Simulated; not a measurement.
Cell and atoms:

```yaml
crystal:
  lattice:
    - [2.86234, 0.00000, 0.00000]
    - [0.00000, 2.86234, 0.00000]
    - [0.00000, 0.00000, 4.29084]
  atoms:
    - { symbol: Al, position: [0.00000, 0.00000, 0.00000] }
    - { symbol: Al, position: [0.50000, 0.50000, 0.50000] }
```

### Give a crystallographic description of this input.

The element is aluminium. The lattice is body-centred tetragonal and the space group I4/mmm (No. 139). The cell holds two atoms. Counting atoms within bonding range gives coordination numbers of Al 12.

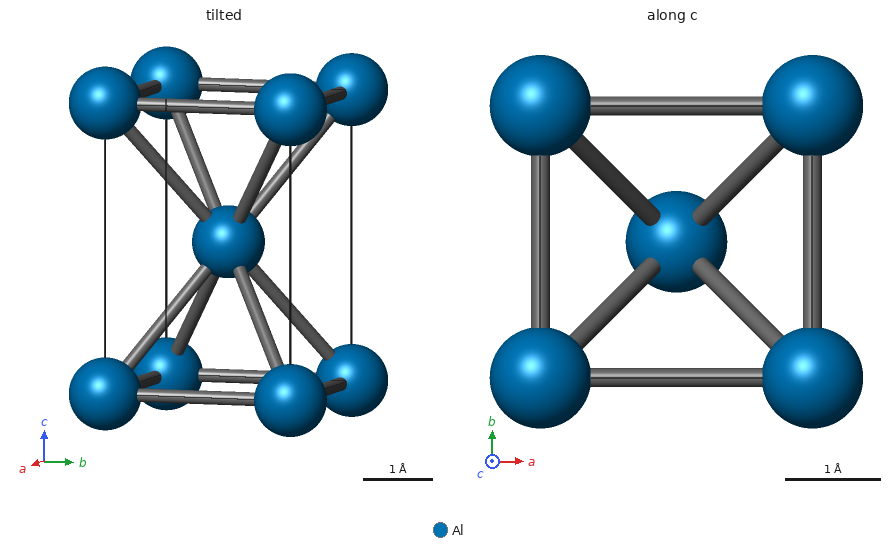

We look at a ball-and-stick model of the crystal slightly off an axis and along the c axis. Atoms at the boundary of the conventional unit cell (the box) are drawn once for each face, edge or corner they touch. Colours: aluminium blue.

Provenance: a structure as deposited in the Crystallography Open Database. The cell was then strained or its atoms displaced on purpose. It was run through an electronic-structure code as a DFT input.

At this level of theory the cell isn't at rest (stretched, at -7 GPa), so its distances can differ from those at equilibrium, the more so the softer the solid.

The r2SCAN single point behind this took 16 s (wall time) on one thread of Intel Xeon at 2.5 GHz (Skylake/Cascade Lake), with a peak memory of 0.46 GiB. Command: `dft run input.yaml --threads 1 --pin off --max-ram 2560MiB --backend cpu --events-out ev --progress --plain --runs-dir out`. The host was shared, so the time is rough. The program was a development build.
